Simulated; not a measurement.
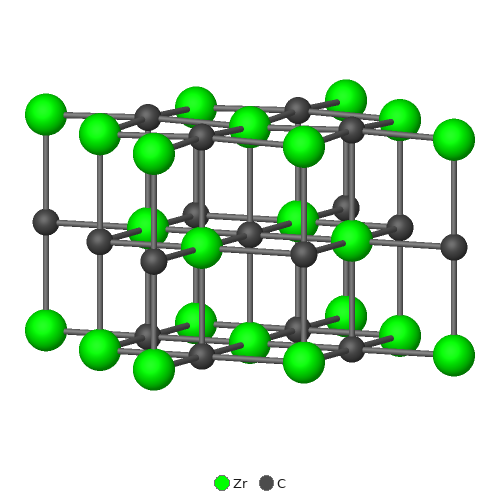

The system is H₂ on a ZrC(100) slab cut from the Fm-3m phase, its upper half relaxed before the scan (24 atoms of substrate and one adsorbate in a 2 × 2 cell); the picture shows it without the atoms that are moved over the map. H2 lies flat over one site of a rigid substrate while its bond length and height are varied; it sits over a top site over C21, heights counted from the top plane, its axis along the first surface vector. First axis: distance H25-H26. Second axis: height of the H2 axis above the plane of C21. Grid: 8 × 9 points. At 19 points there is no value (left out: too close to the surface, or the stretched molecule far from it). Points are written as (first, second). All energies are given in eV relative to the lowest grid point. Level of theory: DFT PBE, scalar-relativistic, plane waves, PAW. Settings: cutoff 420 eV, k-mesh 4×4×1, gaussian smearing 0.1 eV, no spin polarisation.

Range: distance H25-H26 from 0.650 to 2.650 Å; height of the H2 axis above the plane of C21 from 0.45 to 3.60 Å.

Q: What landscape does the calculation give?

A: The lowest grid point is at (0.750 Å, 3.60 Å). It lies at the edge of the scanned range, so the true minimum may lie outside. Some other grid points that lie below all their computed neighbours, which need not make them true minima: (1.849 Å, 0.77 Å) (0.29 eV higher). The highest grid point, (0.650 Å, 0.77 Å), lies 7.58 eV above the lowest.

```tsv
second ↓, first →	0.650	0.750	0.919	1.181	1.495	1.849	2.235	2.650
3.60	0.22	0.00	0.35	1.49	–	–	–	–
3.00	0.30	0.08	0.44	1.58	–	–	–	–
2.60	0.47	0.27	0.63	1.75	–	–	–	–
2.05	1.25	1.04	1.37	2.34	3.29	–	–	–
1.73	2.29	2.02	2.20	2.77	3.02	2.88	2.69	2.61
1.41	3.41	2.84	2.43	2.12	1.83	1.66	1.66	1.76
1.09	3.53	2.59	1.66	0.90	0.55	0.61	0.94	1.30
0.77	7.58	5.94	3.84	1.66	0.43	0.29	0.82	1.45
0.45	–	–	–	–	3.72	1.53	1.56	2.16
```

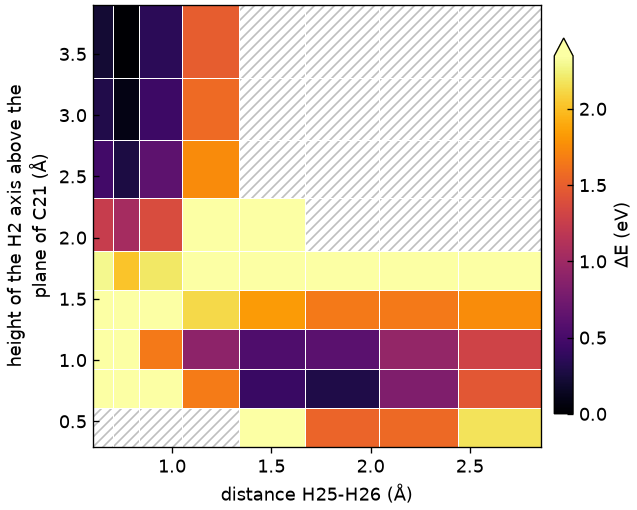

In the figure: one coloured cell a grid point, one colour for all values above the top of the scale, hatched blanks where no value was computed.

Time for the 53 points that were run: 55 min on 4 threads of Intel(R) Xeon(R) Processor @ 2.50GHz (Skylake/Cascade Lake), on a shared host.
